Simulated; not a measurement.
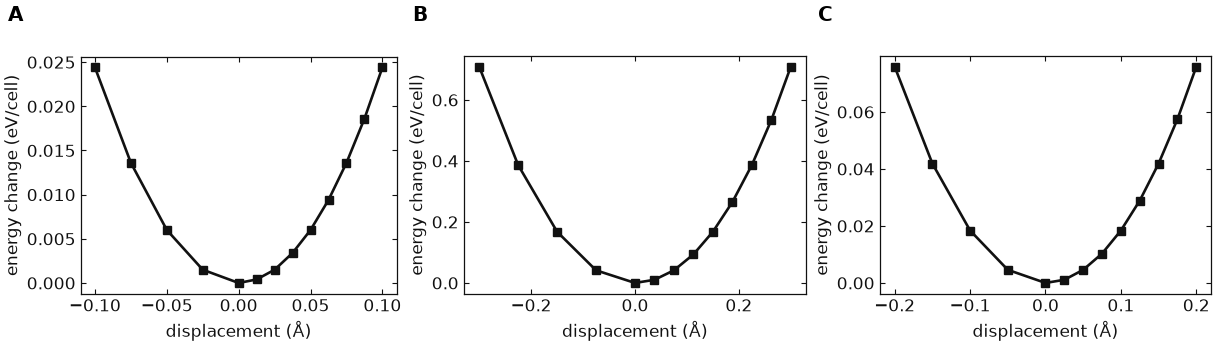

Each panel shows the energy change against displacement for one of these solids: AlN, F-43m (No. 216), 10.4 Å³/atom, moved element Al, direction [0.0, -0.70711, -0.70711]; BaZrO₃, Pm-3m (No. 221), 14.6 Å³/atom, moved element Ba, direction [0.70711, -0.70711, 0.0]; ZnCu, Pm-3m (No. 221), 12.8 Å³/atom, moved element Cu, direction [-0.57735, -0.57735, -0.57735].

Computed with an electronic-structure code: all atoms of one element of a crystal moved along a line, all else fixed, by plane-wave density functional theory with PAW datasets, free energies less that of the undisturbed cell, pressure positive in compression; scalar-relativistic. Level: PBE, no spin polarisation.

Which panel belongs to which solid?

Answer. A is ZnCu (energy change from 0.0000 eV/cell to 0.0244 eV/cell); B is AlN (energy change from 0.0000 eV/cell to 0.7091 eV/cell); C is BaZrO₃ (energy change from 0.0000 eV/cell to 0.0759 eV/cell).

For AlN, limits of the calculation: reference crystal is not relaxed.

For BaZrO₃, limits of the calculation: reference crystal is not relaxed.

For ZnCu, limits of the calculation: reference crystal is not relaxed.

Cost: 27 of the runs behind this (PBE single point; inputs of 2 to 5 atoms) needed 0.73 to 25 s of wall time each (median 9.7 s), on one thread of Arm Neoverse V1 or Intel Xeon 6975P-C (Granite Rapids). The hosts were shared, and the program was a development build.
